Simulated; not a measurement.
# CaZrS3: structure and electronic properties, part 3 of 4

The task, for CaZrS3: relax cell and atoms, compute bands, density of states and charges and locate the band edges and the effective masses.

DFT PBE, scalar-relativistic, plane waves, PAW.

**4. Electronic structure at the relaxed geometry**

The input, input.yaml:

```yaml
crystal:
  lattice:
    - [7.0660191198, 0.0, 0.0]
    - [0.0, 9.6447571875, 0.0]
    - [0.0, 0.0, 6.576661715]
  atoms:
    - { symbol: Ca, position: [0.0924093817, 0.25, 0.0330240951] }
    - { symbol: Ca, position: [0.4075906183, 0.75, 0.5330240951] }
    - { symbol: Ca, position: [0.5924093817, 0.25, 0.4669759049] }
    - { symbol: Ca, position: [0.9075906183, 0.75, 0.9669759049] }
    - { symbol: Zr, position: [0.0, 0.0, 0.5] }
    - { symbol: Zr, position: [0.5, 0.0, 0.0] }
    - { symbol: Zr, position: [0.5, 0.5, 0.0] }
    - { symbol: Zr, position: [0.0, 0.5, 0.5] }
    - { symbol: S, position: [0.1907630547, 0.5636807114, 0.8162454927] }
    - { symbol: S, position: [0.3092369453, 0.4363192886, 0.3162454927] }
    - { symbol: S, position: [0.6907630547, 0.9363192886, 0.6837545073] }
    - { symbol: S, position: [0.8092369453, 0.0636807114, 0.1837545073] }
    - { symbol: S, position: [0.8092369453, 0.4363192886, 0.1837545073] }
    - { symbol: S, position: [0.6907630547, 0.5636807114, 0.6837545073] }
    - { symbol: S, position: [0.3092369453, 0.0636807114, 0.3162454927] }
    - { symbol: S, position: [0.1907630547, 0.9363192886, 0.8162454927] }
    - { symbol: S, position: [0.9661429273, 0.25, 0.6243587848] }
    - { symbol: S, position: [0.5338570727, 0.75, 0.1243587848] }
    - { symbol: S, position: [0.4661429273, 0.25, 0.8756412152] }
    - { symbol: S, position: [0.0338570727, 0.75, 0.3756412152] }
basis:
  ecutwfc: 420
kpoints:
  mp_grid: { grid: [4, 4, 4] }
  band_path:
    path:
      - [[0.0, 0.0, 0.0], [0.5, 0.0, 0.0], [0.5, 0.5, 0.0], [0.0, 0.5, 0.0], [0.0, 0.0, 0.0], [0.0, 0.0, 0.5], [0.5, 0.0, 0.5], [0.5, 0.5, 0.5], [0.0, 0.5, 0.5], [0.0, 0.0, 0.5]]
      - [[0.5, 0.0, 0.0], [0.5, 0.0, 0.5]]
      - [[0.0, 0.5, 0.0], [0.0, 0.5, 0.5]]
      - [[0.5, 0.5, 0.0], [0.5, 0.5, 0.5]]
    npoints: 10
hamiltonian:
  xc: pbe
scf:
  occupations: { method: gaussian, width: 0.02 }
  n_extra_bands: 50
output:
  forces: true
  stress: true
  eigenvalues: true
  populations: true
  dos: { projected: true, de: 0.02, nscf_kmesh: { grid: [6, 6, 6] } }
  bader: false
```

Launch:

```bash
$ dft run input.yaml --threads 8 --pin off --max-ram 22528MiB --backend cpu --events-out ev --progress --plain --runs-dir out
```

The program printed:

```text
Warning: RAYON_NUM_THREADS=8 ignored (pool sized by the plan → 8); use --threads N
scf.n_extra_bands = 50 over 80 filled bands (N_el = 160.0): the run solves 130 bands
Engine: dft, aarch64-unknown-linux-gnu
Pseudopotentials: kind: paw
Pseudopotential: Ca, paw, valence charge 10, recommended cutoff 420 eV (normal), Ca.paw
Pseudopotential: Zr, paw, valence charge 12, recommended cutoff 420 eV (normal), Zr.paw
Pseudopotential: S, paw, valence charge 6, recommended cutoff 420 eV (normal), S.paw
Functional definition: PBE
  parameter kappa = 0.804
  parameter beta = 0.06672455060314922
  exchange = pbe_x(kappa = kappa, mu = beta*pi^2/3)
  correlation = pbe_c(beta = beta)
Crystal: 20 atoms, lattice volume = 448.200 Å³
Basis set: ecut = 420 eV, 8711 PW (Γ), exchange–correlation on 96×144×90 points (8 copies of the dense FFT grid, shifted against one another)
Bands: 130, of which v1, the nominal top of the filled ones, is band 80 counted from 1 (79 counted from 0)
Symmetry: 8 space group operations
Space group: Pnma (ITA 62), of the structure as read, at distance tolerance 7.7e-5 Å
k-points: 27 of 64
Non-local potential: Ca, projectors of the file, l = 0: 3, l = 1: 2, l = 2: 2
Non-local potential: Zr, projectors of the file, l = 0: 3, l = 1: 2, l = 2: 2, l = 3: 2
Non-local potential: S, projectors of the file, l = 0: 2, l = 1: 2, l = 2: 2
PAW form: soft (Blöchl's): semilocal exchange-correlation on the pseudo side does not see the compensation charge
PAW one-centre angular grid: Ca, 110 points (default); XC on 64 Gauss nodes
PAW one-centre angular grid: Zr, 590 points (default); XC on 64 Gauss nodes
PAW one-centre angular grid: S, 110 points (default); XC on 64 Gauss nodes
Initial density: superposition of atomic densities (neutral atoms: chi_scale 0, normalization atom), corrected by the library's trained network
Initial wavefunctions: pseudopotential atomic-orbital guess
Functional: x = pbe(κ = 0.804, μ = 0.2195149727645171), c = pbe(β = 0.06672455060314922)
SCF iter   1: F=—  HF=-34862.961650 eV  |F-HF|=—  |Δ(HF+E_count)|=         —  Δρ=1.72e-3  dr2=2.10e-2  ethr=1.77e-3  ⟨swp⟩=6.0  Hψ=16116  notcnv=0  defer=724
preconditioner: auto → Resta (q_TF=auto, 2.298 Å⁻¹)  ε∞=4.3  [insulator: Δε(μ)=1.204 eV  Ē_g=9.454 eV  σ=0.020 eV  W_gap=1.00  n_scr=94 (ndim 8)  ℏωp=17.2 eV  f_vac=0.000  D(μ)=0.00/eV (n_scr^D=0)  ε∞_Penn≈4.3]
SCF iter   2: F=—  HF=-34862.958806 eV  |F-HF|=—  |Δ(HF+E_count)|=   2.84e-3  Δρ=9.74e-4  dr2=6.93e-3  ethr=1.31e-5  ⟨swp⟩=2.0  Hψ=5289  notcnv=0  defer=997
SCF iter   3: F=—  HF=-34862.959023 eV  |F-HF|=—  |Δ(HF+E_count)|=   2.17e-4  Δρ=1.52e-4  dr2=1.04e-4  ethr=4.33e-6  ⟨swp⟩=2.0  Hψ=3655  notcnv=0  defer=997
SCF iter   4: F=—  HF=-34862.959031 eV  |F-HF|=—  |Δ(HF+E_count)|=   7.37e-6  Δρ=4.67e-5  dr2=8.99e-6  ethr=6.48e-8  ⟨swp⟩=2.0  Hψ=3905  notcnv=0  defer=997
SCF iter   5: F=—  HF=-34862.959379 eV  |F-HF|=—  |Δ(HF+E_count)|=   3.48e-4  Δρ=7.97e-6  dr2=3.14e-7  ethr=5.62e-9  ⟨swp⟩=2.3  Hψ=3881  notcnv=0  defer=997
SCF iter   6: F=-34862.959379 eV  HF=-34862.959379 eV  |F-HF|=1.26e-8  |Δ(HF+E_count)|=   3.04e-7  Δρ=1.94e-6  dr2=2.38e-8  ethr=6.25e-11  ⟨swp⟩=13.5  Hψ=20177  notcnv=0
SCF 1 converged in 6 iterations: F = -34862.959379 eV  dr2 = 2.38e-8
NSCF: frozen V_eff on 124 k-points
NSCF: frozen V_eff on 64 k-points
SCF converged after 6 iterations
Free energy (F): -34862.959379 eV
Harris-Foulkes:  -34862.959379 eV  (|F-HF|=1.26e-8)
Internal energy: -34862.959379 eV  (E = F + TS)
E sigma→0 (E₀):  -34862.959379 eV
Fermi energy:    7.641329 eV
--- Per-component energies (eV) ---
  E_band       = -1158.828310
  E_kinetic    = 3729.455099
  E_local      = -7674.533857  (includes V_loc(G=0)·N_el)
  E_nonlocal   = 903.276085
  E_hartree    = 2513.577117
  E_xc         = -2370.783796
  E_vxc        = -2510.225545  (∫ρ·V_xc dr)
  E_paw        = -22449.487164  (= ΣΔE_a)
  E_vpaw       = -633.957573  (= ΣTr[D̂ρ^β])
  E_aug_tail   = 0.000088  (compensation charges beyond the density's cutoff)
  E_ewald      = -9514.462951
  E_smearing   = -0.000000  (= −TS)
  E_closure    = -0.000000  (closes the sum)
  Σ components = -34862.959379   (vs F -34862.959379, Δ=0.00e0)
--- Forces (eV/Å), atoms counted from 1 ---
  atom   1  Ca    -0.00435799     0.00000000     0.00022278
  atom   2  Ca     0.00435799     0.00000000     0.00022278
  atom   3  Ca    -0.00435799     0.00000000    -0.00022278
  atom   4  Ca     0.00435799     0.00000000    -0.00022278
  atom   5  Zr    -0.00000000     0.00000000     0.00000000
  atom   6  Zr     0.00000000     0.00000000    -0.00000000
  atom   7  Zr    -0.00000000     0.00000000     0.00000000
  atom   8  Zr    -0.00000000     0.00000000     0.00000000
  atom   9  S     -0.00128111    -0.00189668    -0.00031325
  atom  10  S      0.00128111     0.00189668    -0.00031325
  atom  11  S     -0.00128111     0.00189668     0.00031325
  atom  12  S      0.00128111    -0.00189668     0.00031325
  atom  13  S      0.00128111     0.00189668     0.00031325
  atom  14  S     -0.00128111    -0.00189668     0.00031325
  atom  15  S      0.00128111    -0.00189668    -0.00031325
  atom  16  S     -0.00128111     0.00189668    -0.00031325
  atom  17  S     -0.00254207     0.00000000    -0.00119627
  atom  18  S      0.00254207     0.00000000    -0.00119627
  atom  19  S     -0.00254207     0.00000000     0.00119627
  atom  20  S      0.00254207     0.00000000     0.00119627
  max |Σ_I F_I| component: 1.30e-18 eV/Å
--- Stress (GPa, compression-positive) ---
        0.035471       0.000000       0.000000
        0.000000      -0.014238       0.000000
        0.000000       0.000000      -0.008310
  P = ⅓ Tr σ = 0.0043 GPa (0.043 kbar)
--- Band table (eV; the first three rows and the last of 27) ---
  k-point 0: bands = ["-41.9771", "-41.9768", "-41.9765", "-41.9763", "-32.7649", "-32.7647", "-32.7640", "-32.7638", "-20.0322", "-20.0310", "-20.0155", "-20.0146", "-20.0080", "-20.0067", "-19.9998", "-19.9955", "-19.9878", "-19.9822", "-19.9795", "-19.9772", "-13.8101", "-13.8042", "-13.8029", "-13.8000", "-13.7984", "-13.7929", "-13.7876", "-13.7871", "-13.7809", "-13.7805", "-13.7580", "-13.7575", "-5.3125", "-4.7877", "-4.4439", "-4.3634", "-4.2849", "-4.2619", "-4.2142", "-4.1405", "-4.0681", "-3.9969", "-3.9842", "-3.9531", "2.8692", "2.9342", "3.0304", "3.2783", "3.4107", "3.5767", "3.6024", "3.7673", "3.7741", "3.8152", "3.9926", "4.2894", "4.4901", "4.6266", "4.6962", "4.7531", "4.8261", "5.0072", "5.0477", "5.1469", "5.2717", "5.4104", "5.4531", "5.5480", "5.6738", "5.8604", "5.9239", "6.0032", "6.0279", "6.1988", "6.2795", "6.4947", "6.6419", "6.8722", "6.9054", "7.0238", "8.2589", "8.3093", "8.3391", "8.5381", "8.9714", "9.1077", "9.4298", "9.4791", "9.8988", "9.9304", "10.2338", "10.3473", "11.3344", "11.3521", "11.3613", "11.4167", "11.5732", "11.6099", "11.8356", "11.8730", "11.9735", "11.9955", "12.0213", "12.0911", "12.1077", "12.1521", "12.2345", "12.5338", "12.5361", "12.5976", "12.6271", "12.6732", "12.7047", "12.8168", "13.1280", "13.2093", "13.2515", "13.3736", "13.4245", "13.9509", "14.0410", "14.1532", "14.2898", "14.3556", "14.4061", "14.4140", "14.6981", "14.8999", "14.9771", "15.0949"]
  k-point 1: bands = ["-41.9770", "-41.9767", "-41.9766", "-41.9763", "-32.7648", "-32.7647", "-32.7640", "-32.7639", "-20.0296", "-20.0285", "-20.0175", "-20.0166", "-20.0076", "-20.0067", "-19.9978", "-19.9939", "-19.9886", "-19.9822", "-19.9821", "-19.9790", "-13.8087", "-13.8025", "-13.8022", "-13.8008", "-13.7967", "-13.7934", "-13.7900", "-13.7893", "-13.7788", "-13.7784", "-13.7604", "-13.7599", "-5.1873", "-4.6813", "-4.5484", "-4.3380", "-4.2751", "-4.2682", "-4.1895", "-4.1706", "-4.0933", "-4.0874", "-4.0291", "-4.0041", "2.9665", "3.0878", "3.2659", "3.3572", "3.3790", "3.6032", "3.7262", "3.7274", "3.8973", "3.8999", "3.9657", "4.0901", "4.3124", "4.3328", "4.4996", "4.6832", "4.7708", "4.9279", "4.9481", "5.2379", "5.5141", "5.5665", "5.7014", "5.7092", "5.7615", "5.8170", "5.9875", "6.0161", "6.0793", "6.1504", "6.2273", "6.2797", "6.3218", "6.3580", "6.5892", "6.7492", "8.5970", "8.6012", "8.6890", "8.7924", "9.0537", "9.3674", "9.5013", "9.6948", "9.7930", "9.9560", "10.0022", "10.1121", "11.1727", "11.2054", "11.2603", "11.4986", "11.5378", "11.5478", "11.6250", "11.8366", "11.8787", "12.0360", "12.1272", "12.2173", "12.2824", "12.3368", "12.3620", "12.4405", "12.5112", "12.6633", "12.6818", "12.7342", "12.9091", "13.0638", "13.0641", "13.0894", "13.1862", "13.1961", "13.5139", "13.5820", "13.5992", "13.8802", "13.9777", "14.2080", "14.2578", "14.4597", "14.6493", "15.0819", "15.1189", "15.1536"]
  k-point 2: bands = ["-41.9768", "-41.9768", "-41.9765", "-41.9765", "-32.7647", "-32.7647", "-32.7641", "-32.7641", "-20.0234", "-20.0234", "-20.0224", "-20.0224", "-20.0069", "-20.0069", "-19.9924", "-19.9924", "-19.9886", "-19.9886", "-19.9816", "-19.9816", "-13.8056", "-13.8056", "-13.7981", "-13.7981", "-13.7948", "-13.7948", "-13.7939", "-13.7939", "-13.7754", "-13.7754", "-13.7635", "-13.7635", "-4.8698", "-4.8698", "-4.4069", "-4.4069", "-4.2891", "-4.2891", "-4.2388", "-4.2388", "-4.1040", "-4.1040", "-4.0569", "-4.0569", "3.1626", "3.1626", "3.3471", "3.3471", "3.5809", "3.5809", "3.7719", "3.7719", "3.8633", "3.8633", "4.1919", "4.1919", "4.3866", "4.3866", "4.4855", "4.4855", "4.4949", "4.4949", "5.2172", "5.2172", "5.4126", "5.4126", "5.5089", "5.5089", "5.8808", "5.8808", "5.9774", "5.9774", "6.1463", "6.1463", "6.2122", "6.2122", "6.3767", "6.3767", "6.4099", "6.4099", "9.0234", "9.0234", "9.1626", "9.1626", "9.2402", "9.2402", "9.4572", "9.4572", "9.4730", "9.4730", "10.1211", "10.1211", "11.1624", "11.1624", "11.4258", "11.4258", "11.6422", "11.6422", "11.6702", "11.6702", "11.9130", "11.9130", "12.0946", "12.0946", "12.3307", "12.3307", "12.4132", "12.4132", "12.4753", "12.4753", "12.8962", "12.8962", "12.9237", "12.9237", "13.0850", "13.0850", "13.1086", "13.1086", "13.1741", "13.1741", "14.0555", "14.0555", "14.0925", "14.0925", "14.3525", "14.3525", "14.7175", "14.7175", "15.2913", "15.2913"]
  k-point 26: bands = ["-41.9767", "-41.9767", "-41.9767", "-41.9767", "-32.7644", "-32.7644", "-32.7644", "-32.7644", "-20.0260", "-20.0260", "-20.0260", "-20.0260", "-19.9971", "-19.9971", "-19.9971", "-19.9971", "-19.9845", "-19.9845", "-19.9845", "-19.9845", "-13.8017", "-13.8017", "-13.8017", "-13.8017", "-13.7990", "-13.7990", "-13.7990", "-13.7990", "-13.7651", "-13.7651", "-13.7651", "-13.7651", "-4.6266", "-4.6266", "-4.6266", "-4.6266", "-4.2632", "-4.2632", "-4.2632", "-4.2632", "-4.1039", "-4.1039", "-4.1039", "-4.1039", "3.1970", "3.1970", "3.1970", "3.1970", "3.6846", "3.6846", "3.6846", "3.6846", "4.0503", "4.0503", "4.0503", "4.0503", "4.6763", "4.6763", "4.6763", "4.6763", "5.0614", "5.0614", "5.0614", "5.0614", "5.1691", "5.1691", "5.1691", "5.1691", "5.8120", "5.8120", "5.8120", "5.8120", "6.0581", "6.0581", "6.0581", "6.0581", "6.4087", "6.4087", "6.4087", "6.4087", "8.8801", "8.8801", "8.8801", "8.8801", "9.3051", "9.3051", "9.3051", "9.3051", "10.0402", "10.0402", "10.0402", "10.0402", "11.3367", "11.3367", "11.3367", "11.3367", "11.7087", "11.7087", "11.7087", "11.7087", "12.0103", "12.0103", "12.0103", "12.0103", "12.3181", "12.3181", "12.3181", "12.3181", "12.6376", "12.6376", "12.6376", "12.6376", "13.1363", "13.1363", "13.1363", "13.1363", "13.3170", "13.3170", "13.3170", "13.3170", "14.2339", "14.2339", "14.2339", "14.2339", "14.8319", "14.8319", "14.8319", "14.8319", "15.6955", "15.6955"]
--- Löwdin populations: 20 sites ---
  site symbol       q [e]
     0     Ca      8.3811
     1     Ca      8.3811
     2     Ca      8.3811
     3     Ca      8.3811
     4     Zr     11.2257
     5     Zr     11.2257
     6     Zr     11.2257
     7     Zr     11.2257
     8      S      6.6779
     9      S      6.6779
    10      S      6.6779
    11      S      6.6779
    12      S      6.6779
    13      S      6.6779
    14      S      6.6779
    15      S      6.6779
    16      S      6.6800
    17      S      6.6800
    18      S      6.6800
    19      S      6.6800
  spilling = 0.008936 (of n_electrons = 160.000000)
```

Wall time 90 s (8 threads of Arm Neoverse V2, shared host); peak memory 5 GiB.

Site by site:

```tsv
atom	Löwdin electrons
Ca1	8.38
Ca2	8.38
Ca3	8.38
Ca4	8.38
Zr5	11.23
Zr6	11.23
Zr7	11.23
Zr8	11.23
S9	6.68
S10	6.68
S11	6.68
S12	6.68
S13	6.68
S14	6.68
S15	6.68
S16	6.68
S17	6.68
S18	6.68
S19	6.68
S20	6.68
```

The Löwdin counts miss 1.43 of the 160 electrons, which the atomic orbitals do not span, so they are no charges.

bands.tsv at the labelled points (eV, zero at the valence-band top; the bands nearest the gap):

```
point  band 77  band 78  band 79  band 80  band 81  band 82  band 83  band 84
    Γ    -0.38    -0.15    -0.12     0.00     1.24     1.29     1.32     1.52
    X    -0.61    -0.61    -0.51    -0.51     2.11     2.11     2.16     2.16
    S    -0.47    -0.47    -0.47    -0.47     2.25     2.25     2.25     2.25
    Y    -0.39    -0.39    -0.39    -0.39     1.35     1.35     1.91     1.91
    Γ    -0.38    -0.15    -0.12     0.00     1.24     1.29     1.32     1.52
    Z    -0.65    -0.65    -0.61    -0.61     2.00     2.00     2.14     2.14
    U    -0.53    -0.53    -0.25    -0.25     1.28     1.28     1.85     1.85
    R    -0.62    -0.62    -0.62    -0.62     1.86     1.86     1.86     1.86
    T    -0.48    -0.48    -0.40    -0.40     2.13     2.13     2.19     2.19
    Z    -0.65    -0.65    -0.61    -0.61     2.00     2.00     2.14     2.14
    X    -0.61    -0.61    -0.51    -0.51     2.11     2.11     2.16     2.16
    U    -0.53    -0.53    -0.25    -0.25     1.28     1.28     1.85     1.85
    Y    -0.39    -0.39    -0.39    -0.39     1.35     1.35     1.91     1.91
    T    -0.48    -0.48    -0.40    -0.40     2.13     2.13     2.19     2.19
    S    -0.47    -0.47    -0.47    -0.47     2.25     2.25     2.25     2.25
    R    -0.62    -0.62    -0.62    -0.62     1.86     1.86     1.86     1.86
```

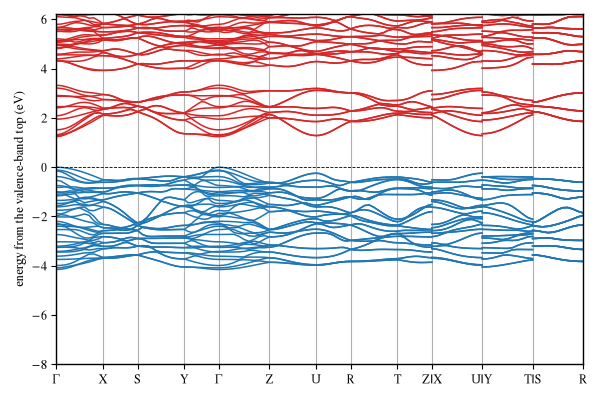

Bands along the path; filled bands blue, empty bands red. Deeper bands lie below the window drawn.

Counts of states by energy window (eV from the valence-band top), total and by projection:

```
from  to  total  Zr 4d   S 3p
  -4  -3  18.30   3.58  13.10
  -3  -2  20.02   3.18  15.73
  -2  -1  16.97   1.69  14.35
  -1   0  16.25   0.88  14.70
   0   1   0.00   0.00   0.00
   1   2   5.51   4.36   0.70
   2   3  16.23  11.54   2.89
   3   4   2.67   1.66   0.53
   4   5  18.99   4.91   1.66
   5   6  25.84   2.62   1.66
   6   7  14.85   1.58   1.65
```

A further 88 or so states lie below the table's range.

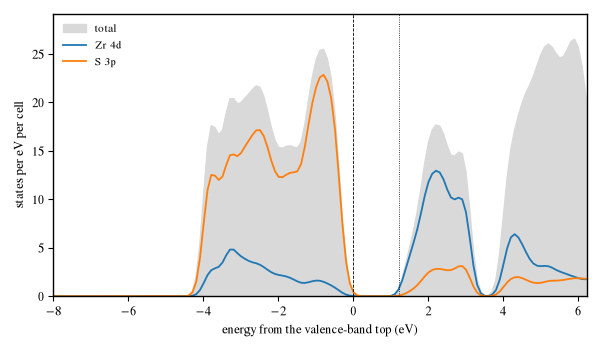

Total and projected density of states, smoothed over about 0.40 eV. The dotted line marks the lowest empty level found on the path.

**5. Band edges anywhere in the zone**

input.yaml: that of step 4 with these lines changed.

```diff
@@ -30,9 +30,3 @@
   mp_grid: { grid: [4, 4, 4] }
-  band_path:
-    path:
-      - [[0.0, 0.0, 0.0], [0.5, 0.0, 0.0], [0.5, 0.5, 0.0], [0.0, 0.5, 0.0], [0.0, 0.0, 0.0], [0.0, 0.0, 0.5], [0.5, 0.0, 0.5], [0.5, 0.5, 0.5], [0.0, 0.5, 0.5], [0.0, 0.0, 0.5]]
-      - [[0.5, 0.0, 0.0], [0.5, 0.0, 0.5]]
-      - [[0.0, 0.5, 0.0], [0.0, 0.5, 0.5]]
-      - [[0.5, 0.5, 0.0], [0.5, 0.5, 0.5]]
-    npoints: 10
+  band_path: { path: [VBM, CBM], npoints: 2 }
 hamiltonian:
@@ -41,9 +35,11 @@
   occupations: { method: gaussian, width: 0.02 }
-  n_extra_bands: 50
 output:
-  forces: true
-  stress: true
+  forces: false
+  stress: false
   eigenvalues: true
-  populations: true
-  dos: { projected: true, de: 0.02, nscf_kmesh: { grid: [6, 6, 6] } }
-  bader: false
+checkpoint:
+  read: start.run
+  write: ck
+  compress: false
+  write_wavefunctions: false
+  write_every: 100000
```

Launch:

```bash
$ dft run input.yaml --threads 8 --pin off --max-ram 22528MiB --backend cpu --events-out ev --progress --plain --runs-dir out
```

The program printed, cut to the lines that bear on the results:

```text
Warning: checkpoint.read: basis.xc_grid differs: saved 2, current 1 (points along each axis for each point of the dense box; where the key is left out runs that use forces, runs that use the stress, dielectric runs by a finite field, finite-displacement phonons, runs of [...]
Warning: RAYON_NUM_THREADS=8 ignored (pool sized by the plan → 8); use --threads N
[...]
[... 3 set-up lines as earlier in the session ...]
[...]
SCF iter   2: F=-34862.959570 eV  HF=-34862.959570 eV  |F-HF|=7.20e-9  |Δ(HF+E_count)|=   1.04e-6  Δρ=1.42e-6  dr2=1.15e-8  ethr=1.72e-11  ⟨swp⟩=7.9  Hψ=10006  notcnv=0
[...]
NSCF: frozen V_eff on 64 k-points
NSCF: frozen V_eff on 64 k-points
NSCF: frozen V_eff on 64 k-points
NSCF: frozen V_eff on 58 k-points
NSCF: frozen V_eff on 16 k-points
NSCF: frozen V_eff on 7 k-points
NSCF: frozen V_eff on 7 k-points
NSCF: frozen V_eff on 7 k-points
NSCF: frozen V_eff on 3 k-points
SCF converged after 2 iterations
Free energy (F): -34862.959570 eV
[...]
E sigma→0 (E₀):  -34862.959570 eV
Fermi energy:    7.641319 eV
[...]
--- Band table (eV; the first three rows and the last of 27) ---
[...]
```

It took 58 s on 8 threads of Arm Neoverse V2, shared host; peak memory 2.8 GiB.

start.run is the saved state of the run that this one goes on from.

(Part 3 of 4 ends here.)
